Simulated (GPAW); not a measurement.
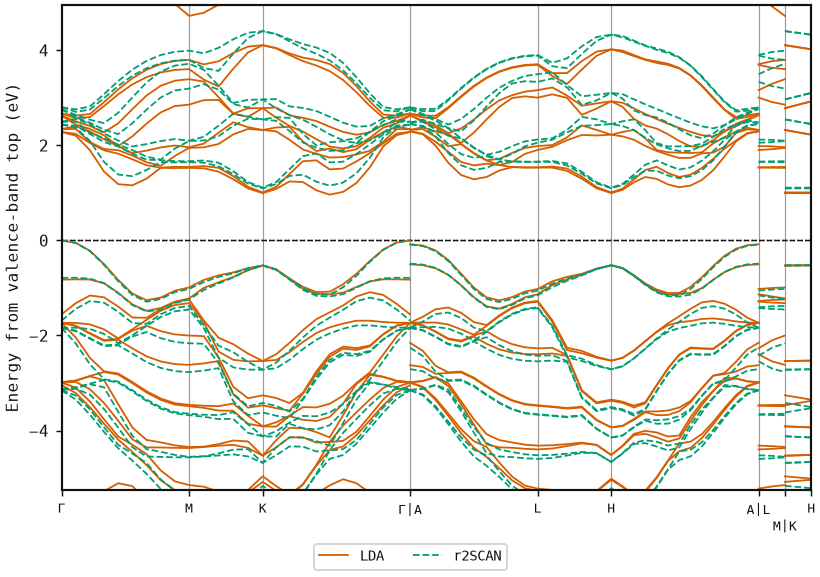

Band structures of MoSeS, space group P-3m1 (No. 164), 6 atoms in the cell (a = 3.253 Å, c = 13.617 Å (hexagonal axes)), by two methods on the same cell. Each is counted from its own valence-band top.

> What changes from one method to the other?

LDA gives a gap of 0.96 eV along the path and r2SCAN gives a gap of 1.09 eV along the path. Over the top 3 filled bands the two differ by 0.06 eV on average.

Settings. LDA: the program's PAW data sets (release 1.2.1) made for this functional, no spin polarisation, no spin-orbit coupling, 6×6×2 k mesh, 600 eV cutoff, Fermi-Dirac smearing of 0.05 eV (GPAW 26.7.0). r2SCAN: GPAW PAW data sets (gpaw-data 1.2.1), no spin polarisation, no spin-orbit coupling, 6×6×2 k mesh, 600 eV cutoff, Fermi-Dirac smearing of 0.05 eV (GPAW 26.7.0).

Bands are joined in order of energy. The cell is at −6 GPa in LDA and −0 GPa in r2SCAN. Spin-orbit coupling is left out, which matters for Mo and Se. LDA, GGA and most meta-GGA functionals understate gaps. The cell comes from a database of computed structures, and whether it is the stable form of this composition wasn't checked. r2SCAN: the PAW data sets were made with another functional.

Wall times with 6 atoms in the input: LDA band structure, 3.9 min; r2SCAN band structure, 7.7 min. They ran on one thread of Arm Neoverse V2. This isn't a like-for-like benchmark. The hosts were shared with other jobs.
